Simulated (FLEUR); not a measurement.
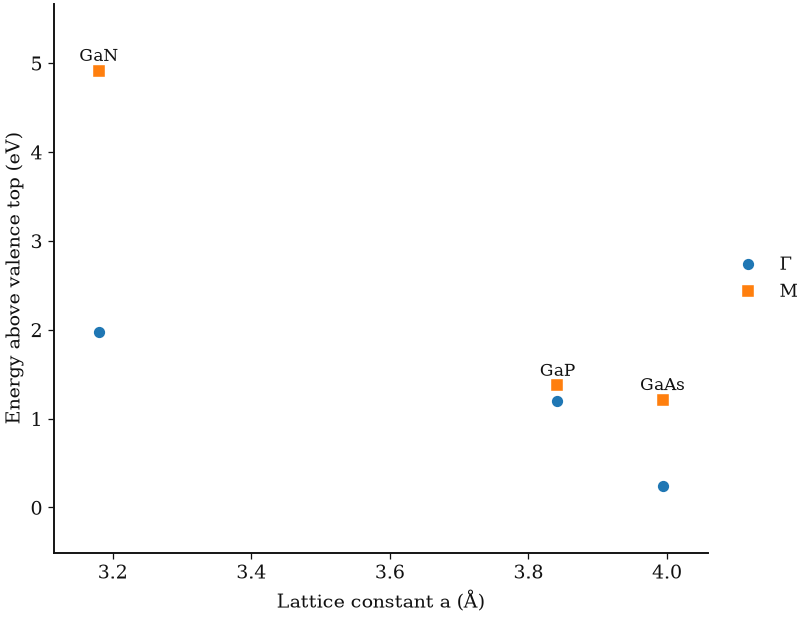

Lowest conduction level at each named k point, counted from the valence-band top at Γ, for three wurtzite crystals against the lattice constant, each in its database cell. All by FLEUR with LDA, without spin-orbit coupling, no moments; potentials: all-electron.

> How does the value at Γ change from N to As?

GaN 1.98, GaP 1.20 and GaAs 0.24 eV: it falls at each step to the heavier element.

> With the valence top at Γ, which of these have their lowest conduction level there too?

GaN, GaP and GaAs (direct among these points).

```csv
compound,a (Å),k mesh,Γ (eV),M (eV)
GaN,3.180,10×10×5,1.98,4.92
GaP,3.842,8×8×4,1.20,1.37
GaAs,3.994,8×8×4,0.24,1.21
```

LDA, GGA and most meta-GGA functionals understate gaps. The usual form of GaP is zincblende. GaAs: spin-orbit coupling is left out, which matters for As. The usual form of GaAs is zincblende. The cells aren't all at rest for this functional, so they lie at different pressures.

Timing: 3 timed runs behind this (LDA band structure; inputs of 4 atoms) needed 1.7 to 6.5 min of wall time each, on 4 MPI ranks of Arm Neoverse V1 or Arm Neoverse V2. The hosts were shared, so the times are rough.
